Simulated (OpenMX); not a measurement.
# Energy of TiTe₂ along an even scaling of the cell

System: TiTe₂ (P-3m1, 3 atoms in the cell).
Method: Kohn-Sham DFT of a periodic cell, PBE, OpenMX 2013 PBE set, no spin polarisation (OpenMX 3.8.5).

The 7 runs differ only in the geometry, by an even scaling of the cell at fixed fractional positions. The structure derives from an entry of the Crystallography Open Database.

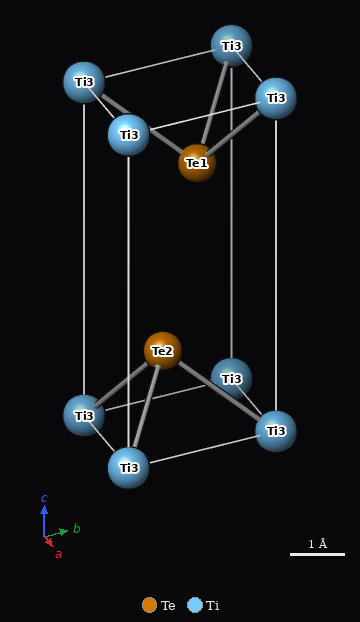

Figure 1. The structure of run 4 (ball-and-stick view of the cell of the calculation, seen slightly off an axis; atoms are numbered from 1 in the order of the input). An atom can appear more than once, as a periodic image.

## Input of run 4
```
System.CurrrentDirectory             ./
System.Name                          TiTe2
DATA.PATH                            ./DFT_DATA13
level.of.stdout                      1
level.of.fileout                     1
Species.Number                       2
<Definition.of.Atomic.Species
  Te  Te7.0-s3p2d2           Te_PBE13
  Ti  Ti7.0-s2p2d1           Ti_PBE13
Definition.of.Atomic.Species>

Atoms.Number                         3
Atoms.SpeciesAndCoordinates.Unit     FRAC
<Atoms.SpeciesAndCoordinates
    1  Te    0.3333333333    0.6666666667    0.7372000000   8.000  8.000
    2  Te    0.6666666667    0.3333333333    0.2628000000   8.000  8.000
    3  Ti    0.0000000000    0.0000000000    0.0000000000   6.000  6.000
Atoms.SpeciesAndCoordinates>

Atoms.UnitVectors.Unit               Ang
<Atoms.UnitVectors
     3.7770000000    0.0000000000    0.0000000000
    -1.8885000000    3.2709779501    0.0000000000
     0.0000000000    0.0000000000    6.4980000000
Atoms.UnitVectors>

scf.XcType                           GGA-PBE
scf.SpinPolarization                 off
scf.ElectronicTemperature            580.226
scf.energycutoff                     500.0
scf.maxIter                          100
scf.EigenvalueSolver                 band
scf.Kgrid                            9 9 5
scf.Mixing.Type                      rmm-diisk
scf.Init.Mixing.Weight               0.05
scf.Min.Mixing.Weight                0.001
scf.Max.Mixing.Weight                0.3
scf.Mixing.History                   25
scf.Mixing.StartPulay                8
scf.criterion                        1.0e-8
scf.stress.tensor                    on
MD.Type                              nomd
Band.dispersion                      on
Band.Nkpath                          9
<Band.kpath
    9   0.000000  0.000000  0.000000    0.500000  0.000000  0.000000  G M
    5   0.500000  0.000000  0.000000    0.333333  0.333333  0.000000  M K
   10   0.333333  0.333333  0.000000    0.000000  0.000000  0.000000  K G
    4   0.000000  0.000000  0.000000    0.000000  0.000000  0.500000  G A
    9   0.000000  0.000000  0.500000    0.500000  0.000000  0.500000  A L
    5   0.500000  0.000000  0.500000    0.333333  0.333333  0.500000  L H
   10   0.333333  0.333333  0.500000    0.000000  0.000000  0.500000  H A
    4   0.500000  0.000000  0.500000    0.500000  0.000000  0.000000  L M
    4   0.333333  0.333333  0.000000    0.333333  0.333333  0.500000  K H
Band.kpath>
```

Command:
```bash
openmx TiTe2.dat -nt 1 > TiTe2.std
```

Run 5 has the same physical settings and fractional positions; its lattice vectors (Å) are:
```
   3.802014    0.000000    0.000000
  -1.901007    3.292641    0.000000
   0.000000    0.000000    6.541034
```

## Results, with one run withheld

```tsv
run	volume per atom (Å³)	free energy per atom, from the lowest run given (meV)
1	25.154	33.59
2	25.689	16.77
3	26.225	5.81
4	26.760	0.00
5	27.295	?
6	27.830	1.70
7	28.365	8.33
```

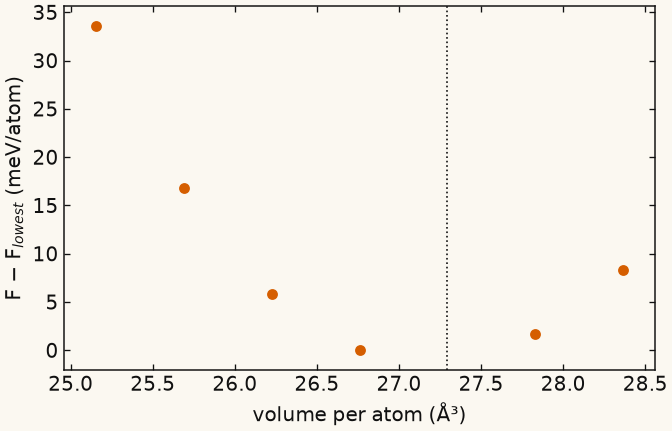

Figure 2. Free energy per atom of the runs given; the dotted line marks run 5.

Estimate the energy of run 5 from the others.

A cubic polynomial in V^(−2/3) (the Birch–Murnaghan form), fitted to the 6 runs given, misses them by at most 0.03 meV per atom. With x = V^(−2/3) − 0.11214 Å⁻², it reads F = 0.96083 + 3032.5 x + 1.0163e+06 x² + 3.4402e+06 x³ (meV per atom). At run 5 it gives −1.21 meV per atom, and the run itself gives −1.23. The fit has its minimum at 27.174 Å³ per atom, where V d²F/dV² gives 64.2 GPa. Cell shape and fractional positions are held, so this is the stiffness under even scaling; the relaxed bulk modulus wasn't computed and can be far lower in a crystal of layers, chains or molecules like this one.

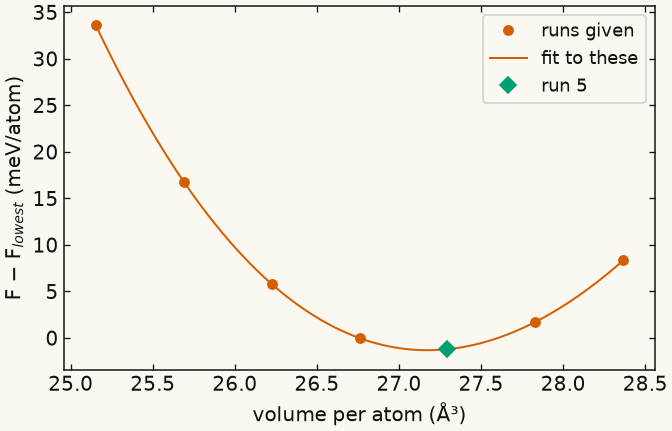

Figure 3. The fit and the withheld run.

## Some lines of the output (run 5)
```
[...]
  Cell_Volume =    552.587412021344 (Bohr^3)
        Total energy (Hartree) at MD = 1
   kloop=0
   kloop=1
   kloop=202
```

Notes: Points of doubt noted for this run: few d functions beyond semicore. With a small basis of atomic orbitals these values can differ much from converged plane-wave results.

Wall times with 3 atoms in the input: PBE band structure, 95 s; PBE single point (6 runs), 89 s to 2 min each. They ran on one thread of Intel Xeon 6975P-C (Granite Rapids). The times give a sense of scale, and aren't a controlled comparison. The hosts were shared, so the times are rough.
